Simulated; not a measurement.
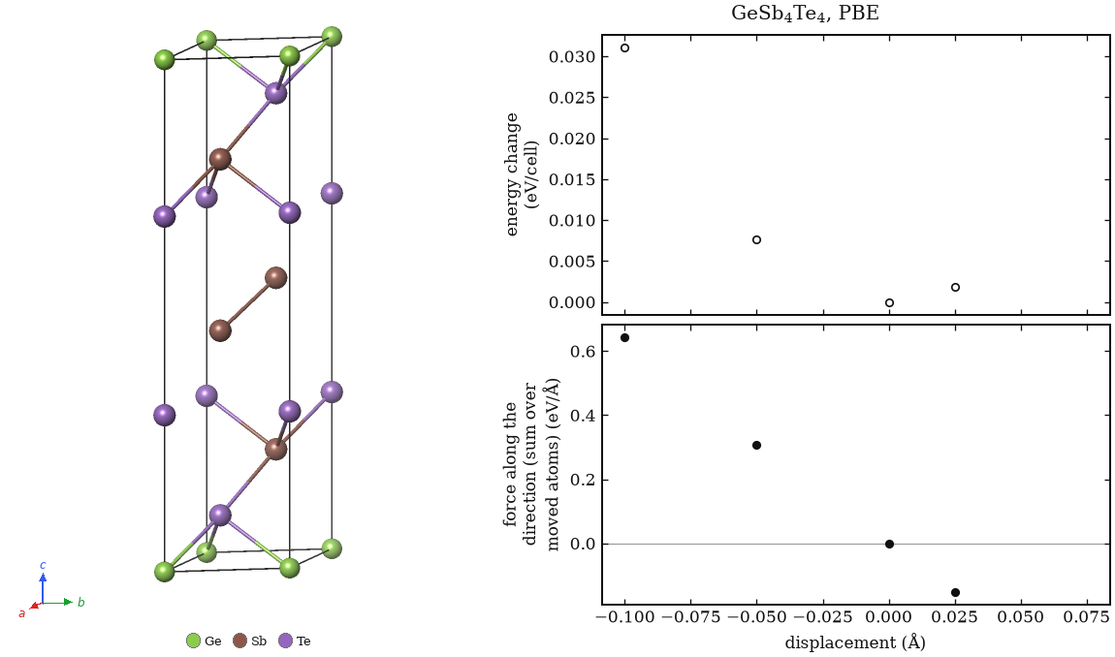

The figure shows the energy change and force along the direction (sum over moved atoms) against displacement for GeSb₄Te₄, space group P-3m1 (No. 164). The cell is drawn beside the plot.

The given structure:
```yaml
crystal:
  lattice:
    - [4.32998, 0.00000, 0.00000]
    - [-2.16499, 3.74988, 0.00000]
    - [0.00000, 0.00000, 17.64861]
  atoms:
    - { symbol: Ge, position: [0.00000, 0.00000, 0.00000] }
    - { symbol: Sb, position: [0.33333, 0.66667, 0.54410] }
    - { symbol: Sb, position: [0.66667, 0.33333, 0.45590] }
    - { symbol: Sb, position: [0.66667, 0.33333, 0.79077] }
    - { symbol: Sb, position: [0.33333, 0.66667, 0.20923] }
    - { symbol: Te, position: [0.33333, 0.66667, 0.90452] }
    - { symbol: Te, position: [0.66667, 0.33333, 0.09548] }
    - { symbol: Te, position: [0.00000, 0.00000, 0.69397] }
    - { symbol: Te, position: [0.00000, 0.00000, 0.30603] }
```

Method: all atoms of one element of a crystal moved along a line, all else fixed, by plane-wave density functional theory with PAW datasets, free energies less that of the undisturbed cell; scalar-relativistic. Level: PBE, no spin polarisation.

wave cutoff 420 eV; k mesh 12×12×2; occupations Gaussian; smearing width 0.03 eV; k shift (0, 0, 0) (mesh steps); start relaxed; moved element Te; direction (0, −0.8292, 0.5589) (Cartesian unit vector).

The point at displacement 0.075 Å is left out of the plot. What does the calculation give there?

```json
{"displacement (Å)": "0.075", "energy change (eV/cell)": "0.0173", "force along the direction (sum over moved atoms) (eV/Å)": "-0.47"}
```

Cost: 5 of the runs behind this (PBE single point; inputs of 9 atoms) took 59 s to 2.5 min of wall time each (median 2.3 min), on 2 threads of Intel Xeon at 2.5 GHz (Skylake/Cascade Lake). Launch command: `dft run input.yaml --threads 2 --pin off --max-ram 5120MiB --backend cpu --events-out ev --progress --plain --runs-dir out`. The hosts were shared with other jobs. The program was a development build.
